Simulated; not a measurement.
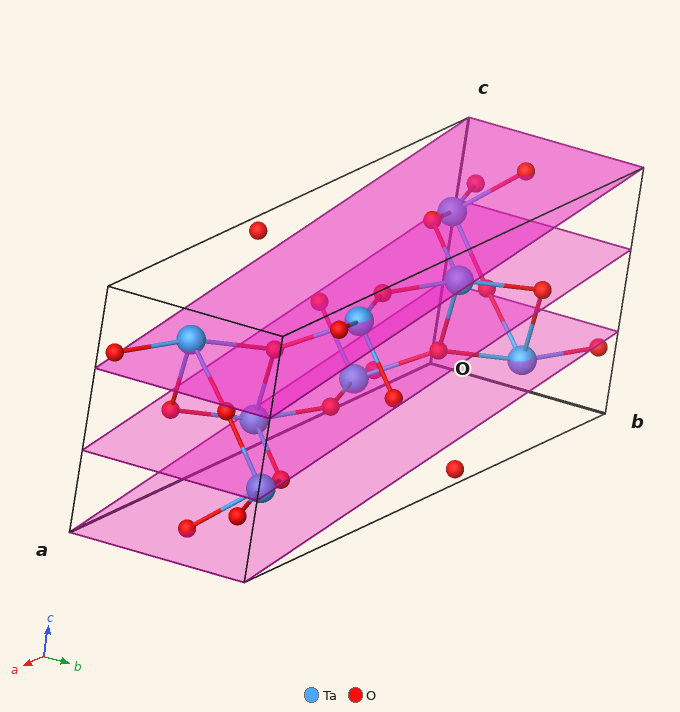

Crystal: Ta2O5, the end point of a relaxation (final pressure about 5.4 GPa) with DFT, PAW plane waves, pbe. Every member of one family of equally spaced planes, hx + ky + lz = a whole number, that cuts the unit cell is shaded (one member passes through the origin O, touching the cell only at an edge or corner). The drawing is computed from the coordinates (standard cell, symmetry found to 0.002 Å).

a = 12.785 Å, b = 4.854 Å, c = 5.528 Å, α = 90.00°, β = 104.26°, γ = 90.00°.

**What are the Miller indices?**

(1 0 3); the opposite sign names the same planes. The member next to the origin meets the axes a at 1, b never, c at 1/3.

**What is the spacing?**

d = 1.709 Å.

**Which atoms of the cell lie in these planes (within 0.03 Å)?**

4 of the 20 O.

**The space group is C2/c (No. 15). How many reflections hkl are equivalent to this one (itself included), and does it occur?**

2 reflections are equivalent in the Laue class 2/m. The reflection is systematically absent, by the centring.

Time and hardware: the run behind this (14 atoms in its input) took 2.9 min on 2 threads of Arm Neoverse V1, with a peak memory of 0.6 GiB. Launch command: `dft run input.yaml --threads 2 --pin off --max-ram 2560MiB --backend cpu --events-out ev --progress --plain --runs-dir out`. The host was shared with other jobs. The program was a development build.
